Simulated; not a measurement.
System: Ti, space group P6_3/mmc (No. 194).

The given structure:
```yaml
crystal:
  lattice:
    - [2.93846, 0.00000, 0.00000]
    - [-1.46923, 2.54478, 0.00000]
    - [0.00000, 0.00000, 4.65063]
  atoms:
    - { symbol: Ti, position: [0.33333, 0.66667, 0.25000] }
    - { symbol: Ti, position: [0.66667, 0.33333, 0.75000] }
```

Method: homogeneous strain of a crystal along one Voigt pattern with engineering shear, fractional coordinates fixed, by plane-wave density functional theory with PAW datasets, free energies less that of the undisturbed cell; scalar-relativistic. Level: PBE, no spin polarisation.

- wave cutoff: 420 eV
- k mesh: 24×24×14
- occupations: Gaussian
- smearing width: 0.15 eV
- k shift: (0, 0, 0) (mesh steps)
- start: relaxed
- strain pattern: (0, 1, 0, 0, 0, 0) (xx yy zz yz xz xy with engineering shear)

What does the calculation give for the energy change against strain? The strain takes the values −0.060, −0.030, 0.000, 0.015, 0.045, 0.060.

The energy rises on both sides of the starting structure, which is therefore the lowest of these points. The energy change is 42.18 meV/atom at strain −0.060 and 33.06 meV/atom at 0.060; the lowest computed point is at strain 0.000 (0.00 meV/atom), and no other minimum shows.

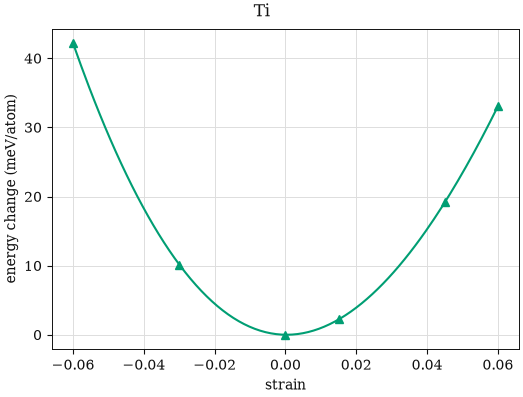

Run times: 6 of the runs behind this (PBE single point; inputs of 2 atoms) took 17 to 44 s of wall time each (median 37 s), on one thread of Arm Neoverse V1. Launch command: `dft run input.yaml --threads 1 --pin off --max-ram 2560MiB --backend cpu --events-out ev --progress --plain --runs-dir out`. The hosts were shared with other jobs. The program was a development build.
